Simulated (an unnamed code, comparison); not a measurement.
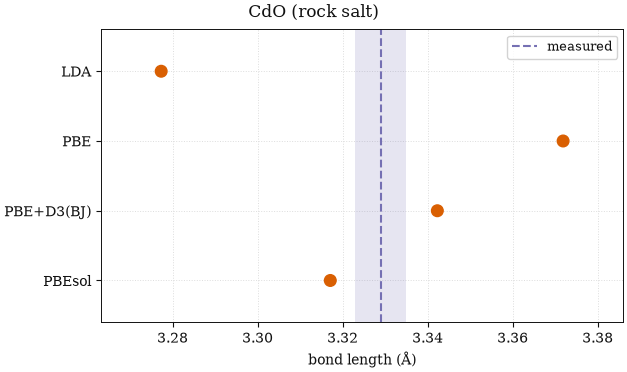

The plot gives the computed distance Cd–Cd by several levels of theory beside the measured value for CdO (rock salt), space group Fm-3m (No. 225). The band shows the stated uncertainty of the measurement.

How it was computed, with the unnamed code: density functional and related methods for the ideal system with static nuclei, beside a published experiment.

measurement temperature 300 K.

The measurement: Cd K-edge EXAFS; solid-state reaction powder diluted in BN.

Settings: LDA: 420 eV, k mesh 16×16×16, own relaxed cell; PBE: 420 eV, k mesh 16×16×16, own relaxed cell; PBE+D3(BJ): 420 eV, k mesh 16×16×16, own relaxed cell; PBEsol: 420 eV, k mesh 16×16×16, own relaxed cell.

Q: What is the measured value?

A: The measured value is 3.329 ± 0.006 Å.

Q: Which level comes nearest, and how far is each from the measurement?

A: About equally near: PBEsol; PBE+D3(BJ). From nearest to farthest: PBEsol 3.317 (−0.4 %); PBE+D3(BJ) 3.342 (+0.4 %); PBE 3.372 (+1.3 %); LDA 3.277 (−1.6 %) (values in Å).

Q: Do the levels err to one side?

A: The measurement lies within the span of the levels.

Caveats: about the measurement: EXAFS fit distance at ambient temperature, includes thermal motion; third cumulant fitted; about the measurement and the calculation: same second-neighbour distance; EXAFS value at 300 K includes thermal motion, computed one is static; runs made as convergence tests (coarser mesh, lower cutoff, thinner slab) are left out here.

Notes kept with the whole set of runs made for this paper; some concern runs or levels that aren't shown here:
- Warning in the output of PBE, cutoff lowered to 240 eV probe on 6×6×6, PBE, cutoff lowered to 240 eV relax on 16×16×16, PBE, cutoff lowered to 240 eV tightm on 16×16×16: Warning: basis.ecutwfc = 240 eV is below the records' recommended 420 eV, and the density's cutoff is lower with it unless basis.ecutrho_ratio is high enough to keep the records' density cutoff: compare with a run at a higher cutoff
- The levels marked 'coarse k mesh' or 'cutoff lowered' are unconverged on purpose, to show what the saving costs.
- The runs used are flagged as follows: the cutoff lies below the one recommended for the datasets (PBE, cutoff lowered to 240 eV probe on 6×6×6, PBE, cutoff lowered to 240 eV relax on 16×16×16, PBE, cutoff lowered to 240 eV tightm on 16×16×16).
- The levels differ in their occupations: smearing of 0.15 eV for PBE, coarse k mesh, PBE, cutoff lowered to 240 eV, LDA, PBE, PBEsol; smearing of 0.1 eV for PBE+D3(BJ).

Wall times with 2 atoms in the input, where recorded: PBEsol single point, 0.76 s; LDA single point, 0.81 s; PBE single point (2 runs), 0.69 to 0.94 s each; PBEsol cell relaxation (2 runs), 11 to 14 s each; PBE cell relaxation (5 runs), 2.2 to 24 s each; PBE+D3(BJ) cell relaxation, 18 s; LDA cell relaxation (2 runs), 17 to 30 s each. They ran on one thread of AMD EPYC 9R45 (Zen 5) or Arm Neoverse V1 (where recorded). Launch command: `dft run input.yaml --threads 1 --pin off --max-ram 2560MiB --backend cpu --events-out ev --progress --plain --runs-dir out`. Each time covers all that its run computed. Some hosts were shared, so the times are rough. The unnamed code was a development build.
